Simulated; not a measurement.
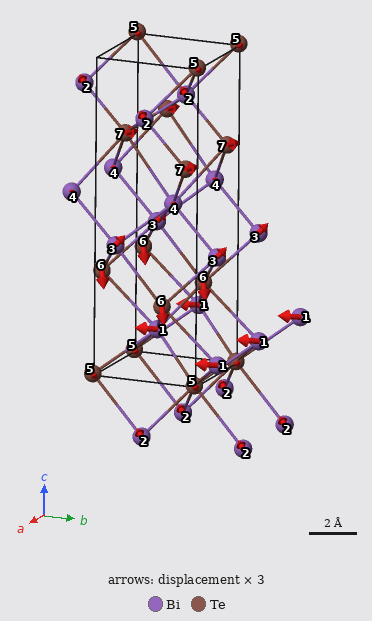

A relaxation of a crystal of Bi4Te3 (set up in P1) (coarse preliminary run). The starting structure is drawn; red arrows show the displacements (the part carried along by the change of the cell is left out), magnified 3 times.

Style: ball-and-stick. Shown: the cell of the calculation, reduced to other axes, slightly off an axis. Lengths and directions refer to the drawn axes.

Computed with DFT PBE, scalar-relativistic, plane waves, PAW.

The input:
```yaml
crystal:
  lattice:
    - [-2.2879842807, 3.9536438012, -0.0220230587]
    - [-4.4614701877, 0.0661056669, -0.0598813786]
    - [-2.0593429134, 1.3689976242, 13.9593731373]
  atoms:
    - { symbol: Bi, position: [0.3102287804, 0.1967944408, 0.1402467434] }
    - { symbol: Bi, position: [0.680448065, 0.7154998011, 0.8543682541] }
    - { symbol: Bi, position: [0.8417544304, 0.8929058047, 0.4312818996] }
    - { symbol: Bi, position: [0.1452506712, 0.1489442879, 0.5557345479] }
    - { symbol: Te, position: [1.0057493434, 1.0074184087, 0.00456167] }
    - { symbol: Te, position: [0.6257702321, 0.5588743211, 0.2755672433] }
    - { symbol: Te, position: [0.3907984775, 0.4795629357, 0.7382396418] }
basis:
  ecutwfc: 420
kpoints:
  mp_grid: { grid: [6, 6, 6] }
hamiltonian:
  xc: pbe
scf:
  occupations: { method: gaussian, width: 0.2 }
  lower_state_search: "off"
output:
  forces: true
  stress: true
  eigenvalues: true
relax:
  adjacent_minimum: "off"
  f_tol: 0.025
  max_steps: 60
  cell: { stress_tol: 0.25 }
```

Launched with:
```bash
dft run input.yaml --threads 4 --pin off --max-ram 8192MiB --backend cpu --events-out ev --progress --plain --runs-dir out
```

What happened in the run?

The atom that moves furthest relative to the cell is Bi1 (0.36 Å along [1 −3 0]). Largest moves by element: Bi 0.36 Å, Te 0.30 Å. Cell: a 4.454 → 4.513 Å (+1.3 %), b 4.462 → 4.514 Å (+1.2 %), c 14.177 → 14.518 Å (+2.4 %), α 97.7° → 99.0°, β 91.2° → 90.0°, γ 118.4° → 120.0°. Volume +3.0 %. Some distances before and after: Bi3–Te6 3.252 → 3.674 Å, Bi1–Te6 3.525 → 3.113 Å, Bi3–Te6 (another image) 3.334 → 3.691 Å, Bi1–Te5 2.967 → 3.289 Å. Bond angles that change, for instance: Te5–Bi1–Te6 104.2° → 90.2°, Bi1–Te5–Bi2 169.7° → 179.9°, Te5–Bi1–Te6 165.7° → 175.5°. Within 0.06 Å the space group is P1 at the start and R-3m at the end; at a tighter tolerance it can be lower. Over 4 accepted moves (5 points after the start) the energy falls by 0.506 eV per cell of the calculation. Largest force component: 0.84 eV/Å at the start, 0.016 eV/Å at the end. The pressure goes from 1.53 to −0.02 GPa. At 1 point the geometry stayed and the basis and grid were re-selected for the new cell (energy shift of 1.2 meV per cell of the calculation at most each time). Cost: 4.8 min on 4 threads of Intel(R) Xeon(R) Platinum 8488C (Sapphire Rapids) (shared host), peak memory 1.6 GiB.
